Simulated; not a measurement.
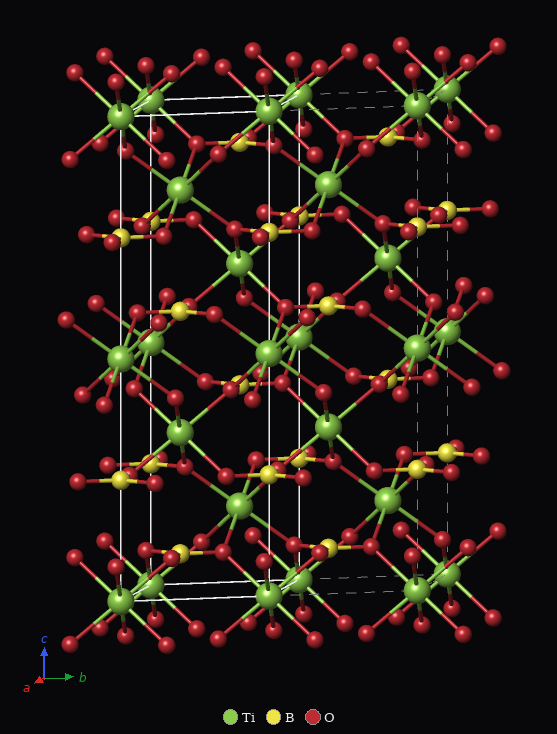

Ball-and-stick model, viewed slightly off an axis. 1×2×1 cells are drawn; the solid outline is the conventional unit cell. Some atoms of the next cells are drawn as well.

The box has a = 4.79 Å, b = 4.79 Å, c = 14.89 Å, α = 90.00°, β = 90.00°, γ = 120.00°.

Sticks mark B–O up to 1.74 Å, O–Ti up to 2.66 Å (cut-off distances).

The composition is TiBO3.

Question: Give the crystal system and centring.

Answer: Rhombohedral (trigonal R) lattice; the crystal system is trigonal.

Question: To which atoms is each Ti bonded?

Answer: Each Ti has six O in an octahedral arrangement at about 2.1 Å.

Question: How many neighbours does O have, and of what kind?

Answer: Each O has two Ti and one B in a distorted trigonal planar arrangement (about 2.1 Å to Ti, 1.4 Å to B).

Question: Describe the bonded network.

Answer: The bonds build a three-dimensional framework.

It goes back to a structure as deposited in the Crystallography Open Database. It is drawn as it came out of a relaxation with DFT PBE+U, scalar-relativistic, plane waves, PAW.

Cost: the PBE+U cell relaxation behind this (10 atoms in its input) took 35 s (wall time) on 2 threads of Intel Xeon Platinum 8488C (Sapphire Rapids), with a peak memory of 0.76 GiB. The host was shared, so the time is rough. The program was a development build.
